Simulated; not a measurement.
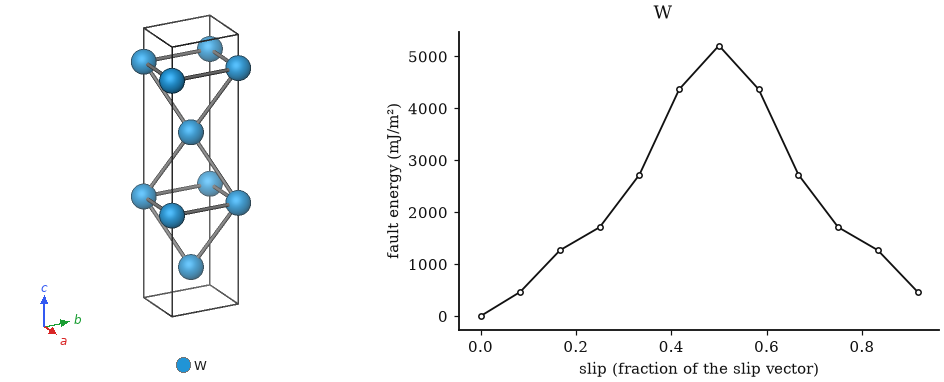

The picture above shows the fault energy against slip for W, space group Im-3m (No. 229). The cell is drawn beside the plot.

Structure:
```yaml
crystal:
  lattice:
    - [-1.59178, 1.59178, -1.59178]
    - [-1.59178, -1.59178, 1.59178]
    - [0.00000, 6.36712, 6.36712]
  atoms:
    - { symbol: W, position: [0.00000, 0.00000, 0.87500] }
    - { symbol: W, position: [0.50000, 0.50000, 0.12500] }
    - { symbol: W, position: [0.00000, 0.00000, 0.37500] }
    - { symbol: W, position: [0.50000, 0.50000, 0.62500] }
```

Computed with an electronic-structure code: rigid slide of a crystal across a plane by tilting cell vector c, one fault a cell, unrelaxed, by plane-wave density functional theory with PAW datasets, free energies less that of the undisturbed cell; scalar-relativistic. Level: PBE, no spin polarisation.

| setting | value |
| --- | --- |
| wave cutoff | 420 eV |
| k mesh | 22×22×7 |
| occupations | Gaussian |
| smearing width | 0.15 eV |
| k shift | (0, 0, 0) (mesh steps) |
| start | relaxed |
| height of the cut | 0 (fraction of cell vector c) |
| slip vector | (1, -1) (multiples of cell vectors a and b) |

The points at slip 0.5833, 0.6667, 0.75, 0.8333 and 0.9167 follow from computed ones by symmetry.

From this curve and the settings, what does the calculation give for the shear traction at the same points?

The shear traction goes from 0.00 GPa at slip 0.0000 to −22.14 GPa at 0.9167, not monotonically, with a high of 40.31 GPa at 0.4167 and a low of −40.31 GPa at 0.5833.

```json
{"slip (fraction of the slip vector)": "0.0000", "shear traction (GPa)": "0.00"}
{"slip (fraction of the slip vector)": "0.0833", "shear traction (GPa)": "22.14"}
{"slip (fraction of the slip vector)": "0.1667", "shear traction (GPa)": "15.45"}
{"slip (fraction of the slip vector)": "0.2500", "shear traction (GPa)": "14.64"}
{"slip (fraction of the slip vector)": "0.3333", "shear traction (GPa)": "39.76"}
{"slip (fraction of the slip vector)": "0.4167", "shear traction (GPa)": "40.31"}
{"slip (fraction of the slip vector)": "0.5000", "shear traction (GPa)": "0.01"}
{"slip (fraction of the slip vector)": "0.5833", "shear traction (GPa)": "-40.31"}
{"slip (fraction of the slip vector)": "0.6667", "shear traction (GPa)": "-39.76"}
{"slip (fraction of the slip vector)": "0.7500", "shear traction (GPa)": "-14.64"}
{"slip (fraction of the slip vector)": "0.8333", "shear traction (GPa)": "-15.45"}
{"slip (fraction of the slip vector)": "0.9167", "shear traction (GPa)": "-22.14"}
```

Keep in mind: atoms far too close at some points of the scan.

Cost: 7 of the runs behind this (PBE single point; inputs of 4 atoms) took 24 to 42 s of wall time each (median 29 s), on 2 threads of AMD EPYC 7R32 (Zen 2). Launch command: `dft run input.yaml --threads 2 --pin off --max-ram 5120MiB --backend cpu --events-out ev --progress --plain --runs-dir out`. The hosts were shared, so the times are rough. The program was a development build.
